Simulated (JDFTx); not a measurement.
## RbCl: band-structure run

RbCl (Fm-3m, 2 atoms in the cell), computed with Kohn-Sham DFT of a periodic cell, PBEsol, PseudoDojo-SR-PBEsol-0.4.1-standard, no spin polarisation (JDFTx 1.7.0 (patched build)).

The structure derives from an entry of the Crystallography Open Database.

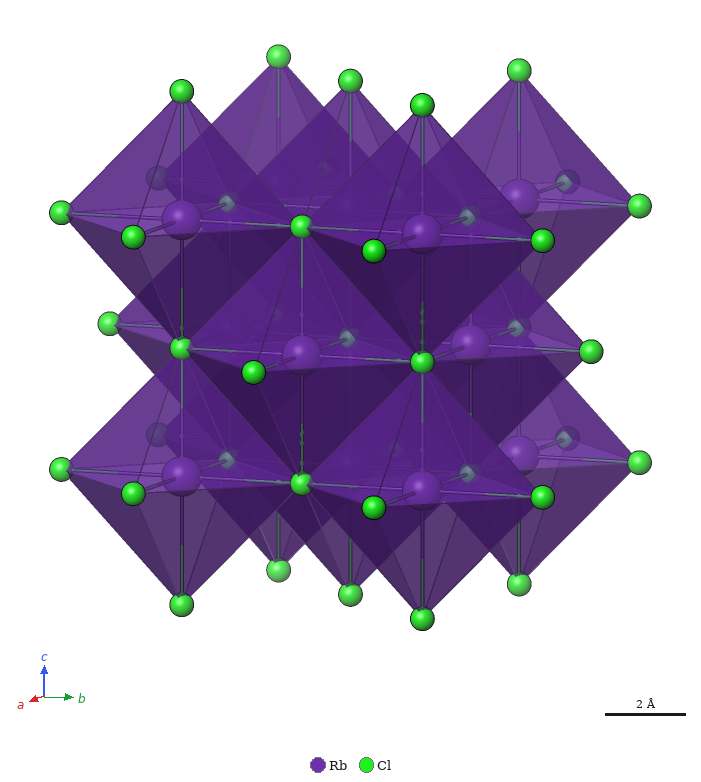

Figure 1. The input geometry (polyhedral view of the cell 4 times as large as that of the calculation, set on its symmetry axes, seen slightly off an axis; polyhedra are completed across the faces of the cell). An atom can appear more than once, as a periodic image.

## Input
```
lattice Face-Centered Cubic 12.3739266640
coords-type Lattice
ion Rb     0.0000000000     0.0000000000     0.0000000000 1
ion Cl     0.5000000000     0.5000000000     0.5000000000 1

ion-species pseudo/Rb.upf
ion-species pseudo/Cl.upf
elec-cutoff 29 232
elec-ex-corr gga-PBEsol
elec-smearing Fermi 0.0018374661
elec-n-bands 14
electronic-minimize nIterations 30 energyDiffThreshold 1e-06
davidson-band-ratio 1.3
forces-output-coords Cartesian
include path.kpoints
symmetries none
fix-electron-density run.$VAR

dump-name bands.$VAR
dump End Ecomponents EigStats BandEigs Kpoints Forces
```

## File path.kpoints
```
kpoint +0.0000000000 +0.0000000000 +0.0000000000 0.020000000000
kpoint +0.0714285714 +0.0000000000 +0.0714285714 0.020000000000
kpoint +0.1428571429 +0.0000000000 +0.1428571429 0.020000000000
kpoint +0.2142857143 +0.0000000000 +0.2142857143 0.020000000000
kpoint +0.2857142857 +0.0000000000 +0.2857142857 0.020000000000
kpoint +0.3571428571 +0.0000000000 +0.3571428571 0.020000000000
kpoint +0.4285714286 +0.0000000000 +0.4285714286 0.020000000000
kpoint +0.5000000000 +0.0000000000 +0.5000000000 0.020000000000
kpoint +0.5000000000 +0.0833333333 +0.5833333333 0.020000000000
kpoint +0.5000000000 +0.1666666667 +0.6666666667 0.020000000000
kpoint +0.5000000000 +0.2500000000 +0.7500000000 0.020000000000
kpoint +0.4375000000 +0.3125000000 +0.7500000000 0.020000000000
kpoint +0.3750000000 +0.3750000000 +0.7500000000 0.020000000000
kpoint +0.3281250000 +0.3281250000 +0.6562500000 0.020000000000
kpoint +0.2812500000 +0.2812500000 +0.5625000000 0.020000000000
kpoint +0.2343750000 +0.2343750000 +0.4687500000 0.020000000000
kpoint +0.1875000000 +0.1875000000 +0.3750000000 0.020000000000
kpoint +0.1406250000 +0.1406250000 +0.2812500000 0.020000000000
kpoint +0.0937500000 +0.0937500000 +0.1875000000 0.020000000000
kpoint +0.0468750000 +0.0468750000 +0.0937500000 0.020000000000
kpoint +0.0000000000 +0.0000000000 +0.0000000000 0.020000000000
kpoint +0.0833333333 +0.0833333333 +0.0833333333 0.020000000000
kpoint +0.1666666667 +0.1666666667 +0.1666666667 0.020000000000
kpoint +0.2500000000 +0.2500000000 +0.2500000000 0.020000000000
kpoint +0.3333333333 +0.3333333333 +0.3333333333 0.020000000000
kpoint +0.4166666667 +0.4166666667 +0.4166666667 0.020000000000
kpoint +0.5000000000 +0.5000000000 +0.5000000000 0.020000000000
kpoint +0.5250000000 +0.4500000000 +0.5250000000 0.020000000000
kpoint +0.5500000000 +0.4000000000 +0.5500000000 0.020000000000
kpoint +0.5750000000 +0.3500000000 +0.5750000000 0.020000000000
kpoint +0.6000000000 +0.3000000000 +0.6000000000 0.020000000000
kpoint +0.6250000000 +0.2500000000 +0.6250000000 0.020000000000
kpoint +0.5625000000 +0.2500000000 +0.6875000000 0.020000000000
kpoint +0.5000000000 +0.2500000000 +0.7500000000 0.020000000000
kpoint +0.5000000000 +0.2916666667 +0.7083333333 0.020000000000
kpoint +0.5000000000 +0.3333333333 +0.6666666667 0.020000000000
kpoint +0.5000000000 +0.3750000000 +0.6250000000 0.020000000000
kpoint +0.5000000000 +0.4166666667 +0.5833333333 0.020000000000
kpoint +0.5000000000 +0.4583333333 +0.5416666667 0.020000000000
kpoint +0.5000000000 +0.5000000000 +0.5000000000 0.020000000000
kpoint +0.4791666667 +0.4791666667 +0.5416666667 0.020000000000
kpoint +0.4583333333 +0.4583333333 +0.5833333333 0.020000000000
kpoint +0.4375000000 +0.4375000000 +0.6250000000 0.020000000000
kpoint +0.4166666667 +0.4166666667 +0.6666666667 0.020000000000
kpoint +0.3958333333 +0.3958333333 +0.7083333333 0.020000000000
kpoint +0.3750000000 +0.3750000000 +0.7500000000 0.020000000000
kpoint +0.6250000000 +0.2500000000 +0.6250000000 0.020000000000
kpoint +0.5833333333 +0.1666666667 +0.5833333333 0.020000000000
kpoint +0.5416666667 +0.0833333333 +0.5416666667 0.020000000000
kpoint +0.5000000000 +0.0000000000 +0.5000000000 0.020000000000
```

Machine: 1 thread of Intel Xeon (Granite Rapids), 176 GiB of memory available, shared host.

Run as:
```bash
jdftx -c 1 -i bands.in -o bands.out
```

## The program's output
```
*************** JDFTx 1.7.0 (patched build) ***************

Input parsed successfully to the following command list (including defaults):
[... the input with its defaults ...]

---------- Initializing the Grid ----------
R =
[            0      6.18696      6.18696  ]
[      6.18696            0      6.18696  ]
[      6.18696      6.18696            0  ]
unit cell volume = 473.656
G =
[  -0.507776   0.507776   0.507776  ]
[   0.507776  -0.507776   0.507776  ]
[   0.507776   0.507776  -0.507776  ]
Minimum fftbox size, Smin = [  60  60  60  ]
Chosen fftbox size, S = [  60  60  60  ]

---------- Initializing tighter grid for wavefunction operations ----------
R =
[            0      6.18696      6.18696  ]
[      6.18696            0      6.18696  ]
[      6.18696      6.18696            0  ]
unit cell volume = 473.656
G =
[  -0.507776   0.507776   0.507776  ]
[   0.507776  -0.507776   0.507776  ]
[   0.507776   0.507776  -0.507776  ]
Minimum fftbox size, Smin = [  44  44  44  ]
Chosen fftbox size, S = [  48  48  48  ]

---------- Exchange Correlation functional ----------
Initalized PBEsol GGA exchange.
Initalized PBEsol GGA correlation.

---------- Setting up pseudopotentials ----------
Width of ionic core gaussian charges (only for fluid interactions / plotting) set to 0

Reading pseudopotential file 'pseudo/Rb.upf':
  'Rb' pseudopotential, 'PBESOL' functional
  Generated using ONCVPSP code by D. R. Hamann
  9 valence electrons, 3 orbitals, 6 projectors, 1001 radial grid points, with lMax = 2
    4S    l: 0   occupation:  2.0   eigenvalue: -1.172517
    4P    l: 1   occupation:  6.0   eigenvalue: -0.587197
    5S    l: 0   occupation:  1.0   eigenvalue: -0.081675
  WARNING: large normalization error in atomic orbital 2s (integral: 0.976098).
  Core radius for overlap checks: 1.85 bohrs.

Reading pseudopotential file 'pseudo/Cl.upf':
  'Cl' pseudopotential, 'PBESOL' functional
  Generated using ONCVPSP code by D. R. Hamann
  7 valence electrons, 2 orbitals, 6 projectors, 1001 radial grid points, with lMax = 2
    3S    l: 0   occupation:  2.0   eigenvalue: -0.757712
    3P    l: 1   occupation:  5.0   eigenvalue: -0.314633
  Core radius for overlap checks: 1.71 bohrs.

Initialized 2 species with 2 total atoms.

Folded 50 k-points by 1x1x1 to 50 k-points.

---------- Setting up k-points, bands, fillings ----------
No reducable k-points.
Computing the number of bands and number of electrons
Calculating initial fillings.
nElectrons:  16.000000   nBands: 14   nStates: 50

----- Setting up reduced wavefunction bases (one per k-point) -----
average nbasis = 3532.420 , ideal nbasis = 3533.081

---------- Setting up ewald sum ----------
Optimum gaussian width for ewald sums = 2.810012 bohr.
Real space sum over 1331 unit cells with max indices [  5  5  5  ]
Reciprocal space sum over 2197 terms with max indices [  6  6  6  ]

---------- Allocating electronic variables ----------
Reading n from file 'run.n' ... done
Initializing wave functions:  linear combination of atomic orbitals
Note: number of bands (14) exceeds available atomic orbitals (9)

----------- Band structure minimization -------------
Minimization will be done independently for each quantum number.

---- Minimization of quantum number:     0  [ +0.0000000 +0.0000000 +0.0000000 ]  0.040000000 ----
BandDavidson: Iter:   0  Eband: +0.057552569554344
BandDavidson: Iter:   1  Eband: +0.025005383752298  dEband: -3.254719e-02
BandDavidson: Iter:   2  Eband: +0.010086528277871  dEband: -1.491886e-02
BandDavidson: Iter:   3  Eband: +0.005594706075023  dEband: -4.491822e-03
[... 860 lines of inner loops ...]
BandDavidson: Iter:  12  Eband: +0.015366350651636  dEband: -1.877696e-06
BandDavidson: Iter:  13  Eband: +0.015365526760399  dEband: -8.238912e-07
BandDavidson: Converged (dEband<1.000000e-06)
	FillingsUpdate:  mu: +0.100000000  nElectrons: 16.000000

Dumping 'bands.eigStats' ...
	eMin: -0.836784 at state 0 ( [ +0.000000 +0.000000 +0.000000 ] spin 0 )
	HOMO: +0.039587 at state 20 ( [ +0.000000 +0.000000 +0.000000 ] spin 0 )
	mu  : +0.100000
	LUMO: +0.219301 at state 20 ( [ +0.000000 +0.000000 +0.000000 ] spin 0 )
	eMax: +0.474452 at state 10 ( [ +0.500000 +0.250000 -0.250000 ] spin 0 )
	HOMO-LUMO gap: +0.179713
	Optical gap  : +0.179713 at state 20 ( [ +0.000000 +0.000000 +0.000000 ] spin 0 )
Done!
```

## Results in brief

| quantity | value |
| --- | --- |
| outcome | converged |
| space group (tolerance 0.01 Å) | Fm-3m (225) |
| electrons treated | 16 |
| gap on the band path | 4.89 eV |
| wall time | 29 s |
| peak memory | 0.1 GiB |

## Notes

Notes on the run: WARNING: large normalization error in atomic orbital 2s (integral: 0.976098).
